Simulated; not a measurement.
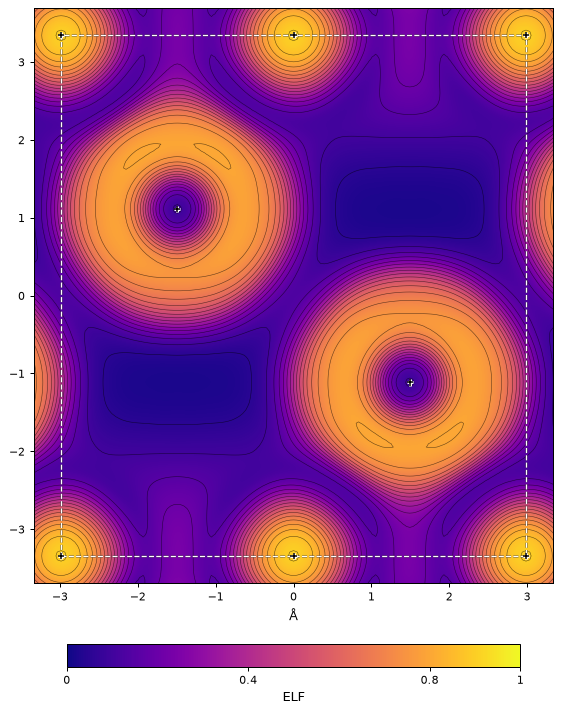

The electron localisation function on a plane through atoms (crosses mark nuclei in the plane).

These are results of DFT PBE, scalar-relativistic, plane waves, PAW, not measurements.

Candidates:
A. CaP3, a = 5.70 Å, b = 5.70 Å, c = 6.33 Å, α = 90.00°, β = 90.00°, γ = 120.00°. Space group P6₃/mmc; started from the Ni3Sn (D0_19)_194 prototype, which need not be the ambient phase.
B. MnSe, a = 3.86 Å, b = 3.86 Å, c = 5.97 Å, α = 90.00°, β = 90.00°, γ = 120.00°. Space group P6₃/mmc; a structure from a database of computed crystals, not necessarily the ambient phase; spin-polarised.

### Which system is this?

Candidate B: MnSe on the (110) plane of the conventional cell, which holds Mn and Se. Mn–Se (2.68 Å): the ELF is about 0.45 at the midpoint.

Timing: of two timed runs behind this (inputs of 4 to 8 atoms), the shorter took 55 s of wall time and the longer 5.4 min, on one thread of Arm Neoverse V1. The hosts were shared, and the program was a development build.
